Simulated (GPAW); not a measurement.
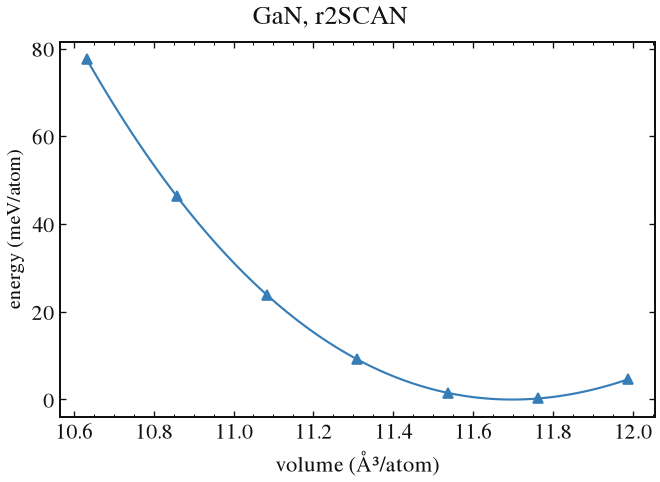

The plot gives the computed energy against volume for GaN, space group P6_3mc (No. 186).

Cell as given: a = 3.180 Å, b = 3.180 Å, c = 5.166 Å, α = 90.00°, β = 90.00°, γ = 120.00°; 4 atoms.

How it was computed, with GPAW 26.7.0: PAW DFT in plane waves, on a grid or in atomic orbitals, no spin polarisation; energies at scaled volumes of the given cell, shape and fractions fixed, counted from the fit's minimum, third-order Birch-Murnaghan fit. Level: r2SCAN.

k mesh 8×8×4; occupations Fermi–Dirac; smearing width 0.05 eV; potentials GPAW PAW data sets (gpaw data 1.2.1); wave cutoff 800 eV; program settings basis pw.

This calculation gives: equilibrium volume 11.70 Å³/atom and bulk modulus 214 GPa.

Now Ga is replaced by Al on all its sites, which gives AlN in the same structure. The second calculation uses k mesh 8×8×5. How do these quantities change?

The equilibrium volume falls from 11.70 to 10.46 Å³/atom (−11 %) and the bulk modulus hardly changes (214 and 211 GPa).

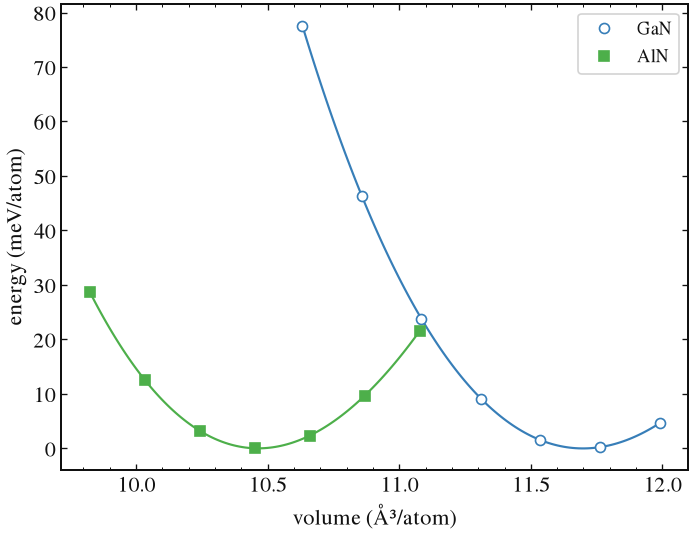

The two results together.

For both, limits of the calculation: the atomic fractions, and in a volume scan the shape, are frozen while scaling, which makes layered, chain and framework solids too stiff.

V0 and the bulk modulus come from third-order Birch–Murnaghan fits.

Of two timed runs behind this (r2SCAN equation of state; inputs of 4 atoms), the shorter needed 2.2 min of wall time and the longer 3.8 min, on 4 MPI ranks of AMD EPYC 7R43 (Zen 3) or Arm Neoverse V2. The hosts were shared with other jobs, which can slow a run.
